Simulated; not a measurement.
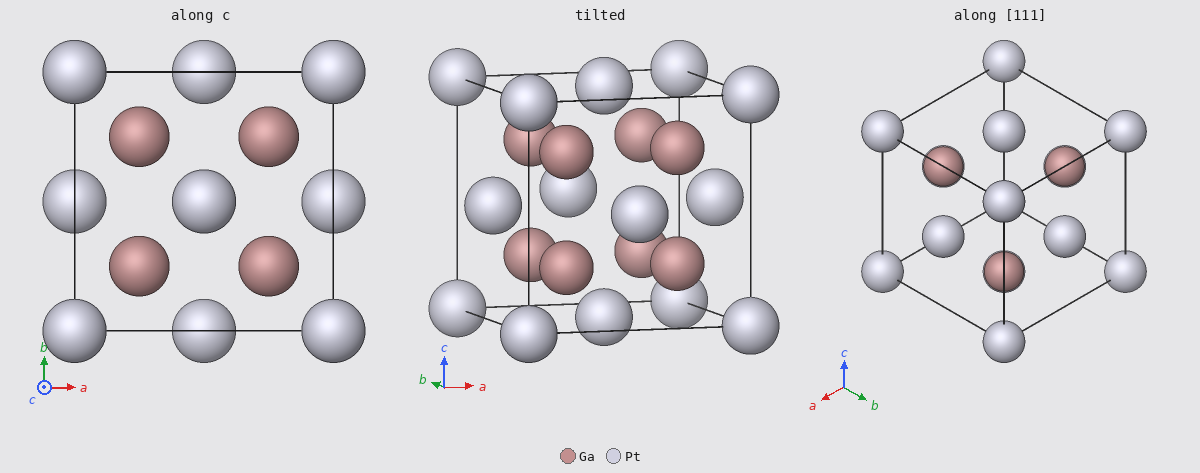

The crystal in a spheres-only representation, seen along the c axis, slightly off an axis and along [111]. The parallelepiped is the conventional unit cell.

The cell is given by a = 6.11 Å, b = 6.11 Å, c = 6.11 Å, α = 90.00°, β = 90.00°, γ = 90.00°.

### What composition does the cell have?

Ga2Pt. The cell holds 8 Ga, 4 Pt, counting shared atoms by their share.

### Which Bravais lattice does it have?

Face-centred cubic.

### What is the name of this structure type?

Fluorite (CaF₂ type).

The starting point was a structure as deposited in the Crystallography Open Database. The cell was then strained or its atoms displaced on purpose. It went into a calculation with the program.

At this level of theory the run's own cell isn't at rest (stretched, at -9 GPa), so its distances can differ from those at equilibrium, the more so the softer the solid.

The PBEsol single point behind this (3 atoms in its input) needed 5.3 s on one thread of Arm Neoverse V1, with a peak memory of 0.35 GiB. The host was shared, and the program was a development build.
